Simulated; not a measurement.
Read the following structure.

```
CELL_PARAMETERS angstrom
3.71000 0.00000 0.00000
-1.85500 3.21295 0.00000
0.00000 0.00000 17.10000
ATOMIC_POSITIONS crystal
Nd 0.33333 0.66667 0.16667
Cu 0.00000 0.00000 0.00000
O 0.00000 0.00000 0.10800
O 0.66667 0.33333 0.22533
Nd 0.00000 0.00000 0.50000
Cu 0.66667 0.33333 0.33333
O 0.66667 0.33333 0.44133
O 0.33333 0.66667 0.55867
Nd 0.66667 0.33333 0.83333
Cu 0.33333 0.66667 0.66667
O 0.33333 0.66667 0.77467
O 0.00000 0.00000 0.89200
```

Question: Describe what this structure looks like.

Answer: This is NdCuO$_{2}$. Its lattice is rhombohedral (trigonal R), its space group R-3m (No. 166). In terms of structure types, this is delafossite (3R) type. Cell content 3 Nd, 3 Cu, 6 O; Z = 3. Each Nd has six O in a distorted octahedral arrangement at 2.37 Å. Cu is coordinated by two O in a linear arrangement at 1.85 Å. The O atoms are each bonded to three Nd and one Cu in a distorted tetrahedral arrangement (2.37 Å to Nd, 1.85 Å to Cu). The bonds build a three-dimensional framework.

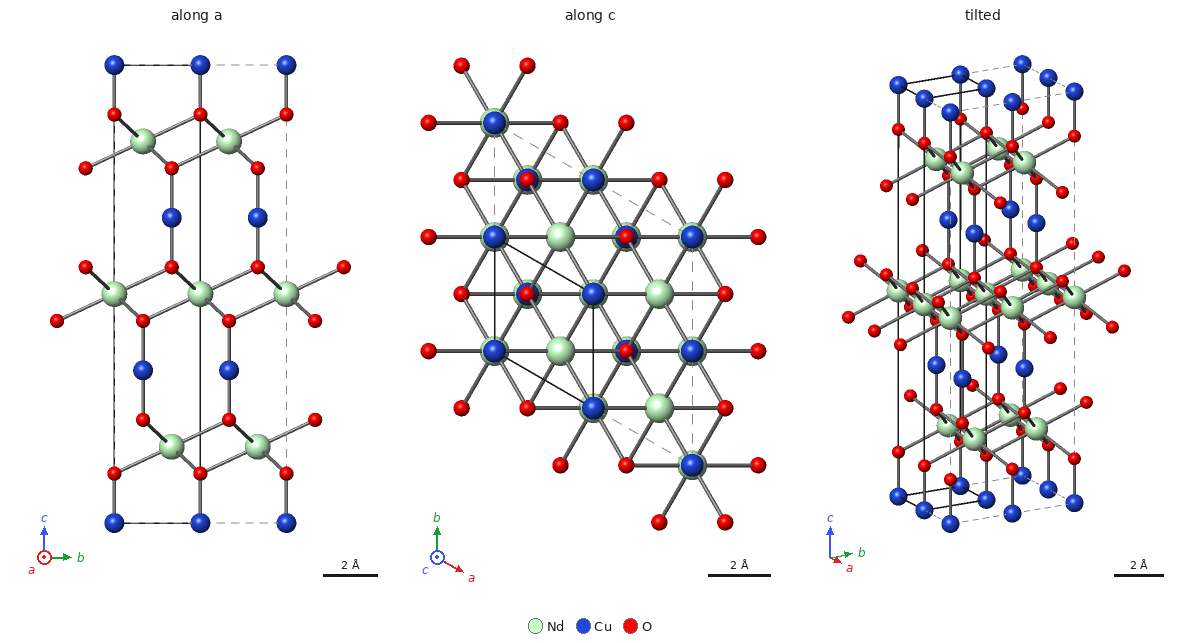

A ball-and-stick rendering, viewed along the a axis, along the c axis and slightly off an axis. The conventional unit cell (solid box) is repeated to 2×2×1 cells. A few atoms beyond the faces are included. Colours: neodymium light green, copper blue, oxygen red.

The structure comes from a structure as deposited in the Crystallography Open Database. Earlier steps of the study may have refined or changed the cell and positions. It was set up as input for a calculation with the program.

The run behind this (4 atoms in its input) lasted 1.7 s of wall time on one thread (processor not recorded). The program was a development build.
